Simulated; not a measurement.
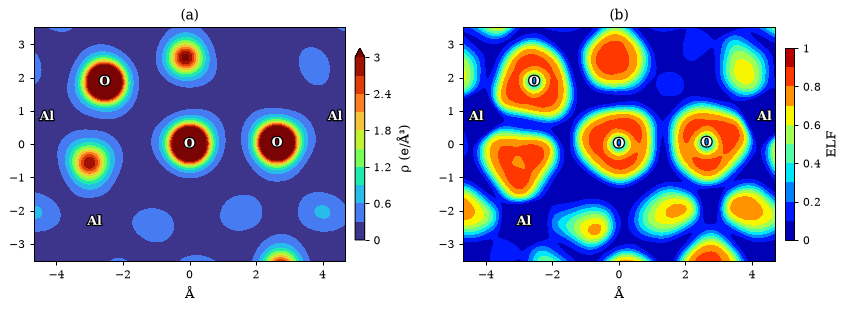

Figure. Al2O3. (a) valence electron density; (b) ELF on the (111) plane of the conventional cell.

Space group Pbcn; a cell that goes back to a database of computed crystals (as listed there, or changed since), not necessarily the ambient phase; computed pressure about −7 GPa in this cell.

Level of theory: DFT, r2SCAN, plane-wave PAW, default files, scalar-relativistic.

Read the bonding off the picture.

The section cuts through Al and O sites.
Atoms just off the plane (Al, 0.6 Å away and O, 0.5 Å away) can leave unmarked features too.
Al–O (1.93 Å): ρ at the midpoint is about 0.57 e/Å³; the ELF peaks at about 0.85 in the valence shell of O, 0.7 Å from its nucleus, and is about 0.80 at the midpoint.
Al–O (2.03 Å): ρ is about 0.46 e/Å³ halfway; the ELF peaks at about 0.85 in the valence shell of O, 0.7 Å from its nucleus, and is about 0.75 at the midpoint.
Between the atoms the lowest density in this plane is 0.07 e/Å³.

Does the calculation make it a metal, or give it a gap?

It is gapped, with a Kohn–Sham gap of 6.2 eV on the k-point mesh (the band edges may lie off the mesh, which would make the gap smaller).

Timing: the run behind this (20 atoms in its input) needed 15 s of wall time on 4 threads of Arm Neoverse V2, with a peak memory of 1.1 GiB. The command was `dft run input.yaml --threads 4 --pin off --max-ram 8192MiB --backend cpu --events-out ev --progress --plain --runs-dir out`. The host was shared with other jobs. The program was a development build.
